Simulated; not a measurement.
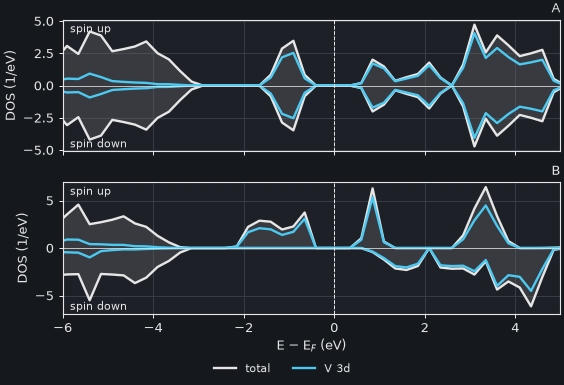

Spin-resolved densities of states of LiVO₂, space group R-3m, 8 atoms in the cell, a database entry, rescaled, in two magnetic states on the same cell (spin down negative; each from its own Fermi level). Method: DFT with PBE, PAW plane waves, Ueff = 2.44 eV on V d, spin-polarised, 4×7×6 k mesh, Fermi-Dirac smearing of 0.042 eV.

### Which panel is which state: ferromagnetic and antiferromagnetic?

A is antiferromagnetic (net moment 0.0 μB, local moments 3.8 μB in all, gap 1.08 eV); B is ferromagnetic (net moment 4.0 μB, local moments 4.1 μB in all, gap 1.14 eV). Unequal spin channels mark a net moment; equal ones mean that moments cancel or are absent.

### Which of these states is lowest in energy?

The antiferromagnetic one; the ferromagnetic state lies 22 meV an atom higher. Other orders weren't compared here.

The atoms aren't at rest in this cell (largest force 1.8 eV/Å), so the relaxed material can differ.

Cost: of two timed runs behind this (inputs of 8 atoms), the shorter needed 3 min of wall time and the longer 3.6 min, on one thread of Intel Xeon Platinum 8259CL (Skylake/Cascade Lake). The hosts were shared, and the program was a development build.
